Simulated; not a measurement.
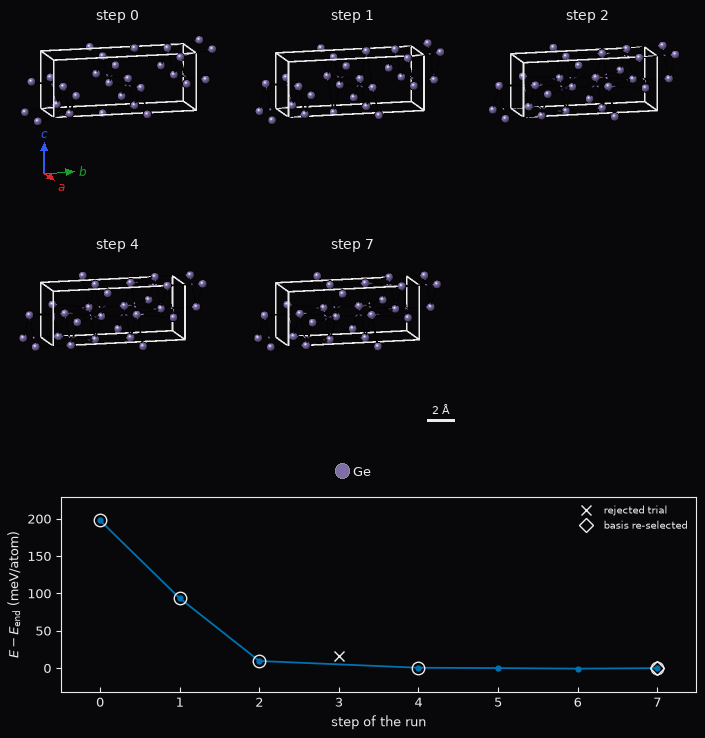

Frames of a relaxation of solid Ge (a generated structure, set up in Cmce) (coarse preliminary run), marked on the history of the run. A ball-and-stick model of the conventional cell (2 times the calculation's cell), seen slightly off an axis. Lengths and directions refer to the drawn axes.

Case: As → Ge on all its sites, cell and atoms relaxed.

All numbers below come from DFT PBEsol, scalar-relativistic, plane waves, PAW. (plane-wave cutoff 420 eV; k-point mesh 6 × 6 × 6; occupations gaussian; smearing width 0.1 eV; no spin polarisation; cell and atoms relaxed; force threshold 0.05 eV/Å; at most 60 steps)

**Describe the path.**

After 5 accepted moves (7 points after the start) the energy has fallen by 198 meV per atom. The largest force component goes from 0.49 to 0.02 eV/Å. The pressure goes from −2.00 to 0.08 GPa. The line search rejected the trial step at point 3 of the run, counted from 0. At 1 point the geometry stayed and the basis and grid were re-selected for the new cell (energy shift of 0.6 meV per atom at most each time). The largest moves relative to the cell, 0.33 Å, are those of Ge atoms. The drawn cell changes as follows: a 3.747 → 3.674 Å (−2.0 %), b 10.928 → 10.038 Å (−8.1 %), c 4.322 → 4.110 Å (−4.9 %); the volume changes by −14.4 %. Near-neighbour distances that change, for instance: Ge–Ge 3.586 → 2.948 Å, Ge–Ge 3.242 → 2.756 Å, Ge–Ge 2.514 → 2.756 Å, Ge–Ge 2.493 → 2.713 Å. Among the angles between lasting bonds that change: Ge–Ge–Ge 96.4° → 83.6°, Ge–Ge–Ge 97.4° → 90.0°. The space group (tolerance 0.01 Å) goes from Cmce (No. 64) to Fmmm (No. 69). The run took 31 s on 1 thread of Intel(R) Xeon(R) 6975P-C (Granite Rapids), on a shared host, peak memory 0.46 GiB. Energy changes below include the shifts from bases selected anew. From step 0 to 1: Ge atoms move most (0.12 Å), volume −10.1 %, energy −104 meV per atom. From step 1 to 2: Ge atoms move most (0.18 Å), volume −2.9 %, energy −84.1 meV per atom. From step 2 to 4: Ge atoms move most (0.05 Å), volume −2.1 %, energy −9.1 meV per atom. From step 4 to 7: energy −0.5 meV per atom.

```
step  E − E(0), meV/atom  largest force component, eV/Å  pressure, GPa  volume, Å³/atom                      note
   0                0.00                         0.4923          -2.00           22.125                          
   1             -104.08                         0.5430          -0.36           19.898                          
   2             -188.19                         0.2175          -1.18           19.327                          
   3             -181.11                         0.3970           3.48           18.306                  rejected
   4             -197.26                         0.0752          -0.10           18.925                          
   5             -197.71                         0.1037           0.29           18.924                          
   6             -198.42                         0.0199           0.07           18.943                          
   7             -197.79                         0.0199           0.08           18.943  same geometry, new basis
```
